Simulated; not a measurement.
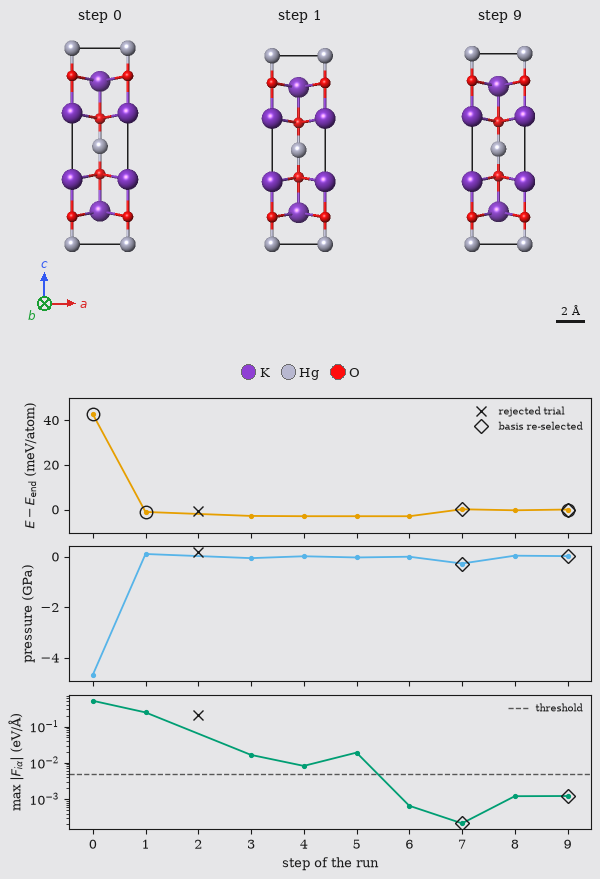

Frames of a relaxation of a crystal of K2HgO2 (built on the measured structure type), marked on the history of the run. A ball-and-stick model of the conventional cell (2 times the calculation's cell), seen along the b axis. Lengths and directions refer to the drawn axes.

The calculation used an electronic-structure code, DFT, LDA, plane waves, PAW.

The input:
```yaml
crystal:
  lattice:
    - [-1.9977056601, 1.9977056601, 7.0330004326]
    - [1.9977056601, -1.9977056601, 7.0330004326]
    - [1.9977056601, 1.9977056601, -7.0330004326]
  atoms:
    - { symbol: K, position: [0.3309727612, 0.3309727612, 0.0] }
    - { symbol: K, position: [0.6690272388, 0.6690272388, 0.0] }
    - { symbol: Hg, position: [0.0, 0.0, 0.0] }
    - { symbol: O, position: [0.1411149647, 0.1411149647, 0.0] }
    - { symbol: O, position: [0.8588850353, 0.8588850353, 0.0] }
kpoints:
  mp_grid: { grid: [8, 8, 8] }
hamiltonian:
  xc: lda
scf:
  occupations: { method: fermi_dirac, width: 0.02 }
relax:
  f_tol: 0.005
  cell: {}
output:
  write_density: true
  write_potential: true
  elf: true
  volumetric_format: npy
```

Launched with:
```bash
dft run input.yaml --threads 2 --pin off --max-ram 29491MiB --backend cpu --events-out ev --progress --plain --runs-dir out
```

**Describe the path.**

After 6 accepted moves (9 points after the start) the energy has fallen by 42.8 meV per atom. Largest force component: 0.51 eV/Å at the start, 0.0012 eV/Å at the end. Pressure: −4.68 GPa at the start and 0.02 GPa at the end. The line search rejected the trial step at point 2 of the run, counted from 0. At 2 points the geometry stayed and the basis and grid were re-selected for the new cell (energy shift of 3.1 meV per atom at most each time). The largest moves relative to the cell, 0.024 Å, are those of K1 and K2. K1 goes along −c. By element the largest moves are K 0.024 Å, O 0.014 Å. Hg stays in place. The drawn cell changes as follows: a = b 3.995 → 3.777 Å (−5.5 %), c 14.066 → 13.678 Å (−2.8 %); the volume changes by −13.1 %. Some distances before and after: K1–K2 3.629 → 3.439 Å, K1–O5 2.852 → 2.700 Å, K1–O4 2.671 → 2.559 Å, Hg3–O4 1.985 → 1.944 Å. The space group stays I4/mmm (No. 139). Energy changes below include the shifts from bases selected anew. From step 0 to 1: O atoms move most (0.04 Å), volume −13.0 %, energy −43.8 meV per atom. From step 1 to 9: K atoms move most (0.04 Å), volume −0.1 %, energy +1.1 meV per atom.

| step | E − E(0), meV/atom | largest force component, eV/Å | pressure, GPa | volume, Å³/atom | note |
| --- | --- | --- | --- | --- | --- |
| 0 | 0.00 | 0.5133 | -4.68 | 22.454 |  |
| 1 | -43.84 | 0.2451 | 0.11 | 19.536 |  |
| 2 | -43.49 | 0.2035 | 0.17 | 19.671 | rejected |
| 3 | -45.62 | 0.0165 | -0.06 | 19.711 |  |
| 4 | -45.74 | 0.0082 | 0.02 | 19.671 |  |
| 5 | -45.75 | 0.0191 | -0.03 | 19.670 |  |
| 6 | -45.76 | 0.0007 | 0.00 | 19.667 |  |
| 7 | -42.64 | 0.0002 | -0.27 | 19.667 | same geometry, new basis |
| 8 | -43.09 | 0.0012 | 0.04 | 19.514 |  |
| 9 | -42.76 | 0.0012 | 0.02 | 19.514 | same geometry, new basis |

Time and hardware: the LDA relaxation behind this (5 atoms in its input) took 50 s of wall time on 2 threads (processor not recorded). The program was a development build.
